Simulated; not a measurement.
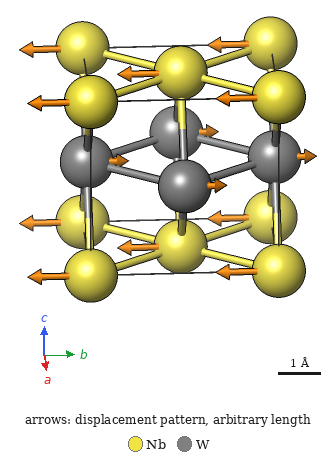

The lowest optical mode of a crystal of NbW, space group Cmmm (No. 65), at the zone centre. Displacements are drawn as orange arrows; their common scale and sign are arbitrary. The picture is a ball-and-stick view of the conventional cell (2 times the calculation's cell), seen from a free direction. Lengths and directions refer to the drawn axes.

Level of theory: DFT LDA, scalar-relativistic, plane waves, PAW. (plane-wave cutoff 420 eV; k-point mesh 16 × 16 × 10; occupations fermi dirac; smearing width 0.15 eV; no spin polarisation)

The frequencies depend somewhat on the k-mesh and the smearing.

> Is this crystal at a minimum with respect to the drawn distortion?

Yes: this softest mode has a real frequency, and so have all others here. That speaks for this wave vector alone: the rest of the zone isn't judged here. This is the B₂u mode at 5.08 THz, the lowest optical level, infrared-active by symmetry. The Nb sublattice moves against the W sublattice, along b; the kinetic energy is shared as Nb 66 %, W 34 %. In this calculation the crystal has no gap, so free carriers would screen its infrared response.

The LDA phonon run behind this took 2.2 min of wall time on one thread (processor not recorded). The program was a development build.
